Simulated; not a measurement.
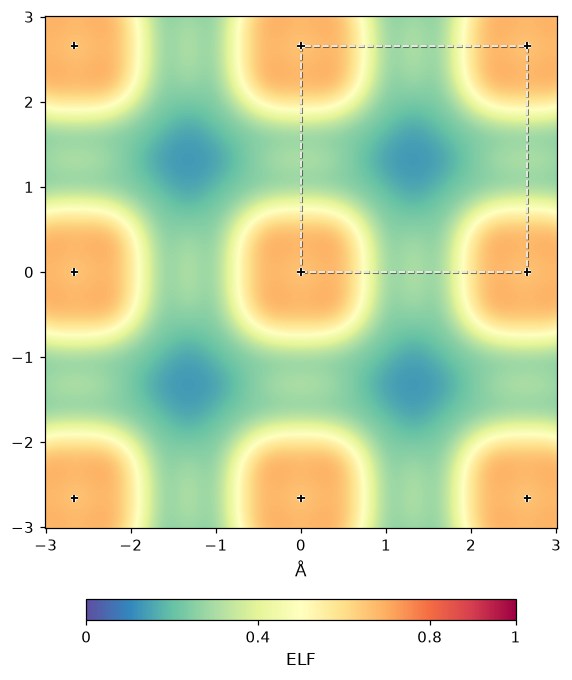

The ELF on a plane through atoms (crosses mark nuclei in the plane).

Method: Kohn-Sham DFT of a periodic cell, PBE, built-in PAW.

Candidates:
A. Pt, a = 2.66 Å, b = 2.66 Å, c = 3.92 Å, α = 90.00°, β = 90.00°, γ = 90.00°. Space group I4/mmm; computed pressure about 41 GPa in this cell.
B. FeB, a = 2.90 Å, b = 7.58 Å, c = 2.92 Å, α = 90.00°, β = 90.00°, γ = 90.00°. Space group Cmcm; a structure from a database of computed crystals, not necessarily the ambient phase; not relaxed (largest force 0.3 eV/Å); spin-polarised.

> Which candidate gave the map?

Candidate A: Pt on the (001) plane of the conventional cell, which holds Pt. Pt–Pt (2.66 Å): the ELF is about 0.30 at the midpoint: no localised pair shows between them.

Of two timed runs behind this (PBE single point), the shorter took 1.8 s of wall time and the longer 19 s, on 2 threads of Intel Xeon at 2.7 GHz. The hosts were shared with other jobs. The program was a development build.
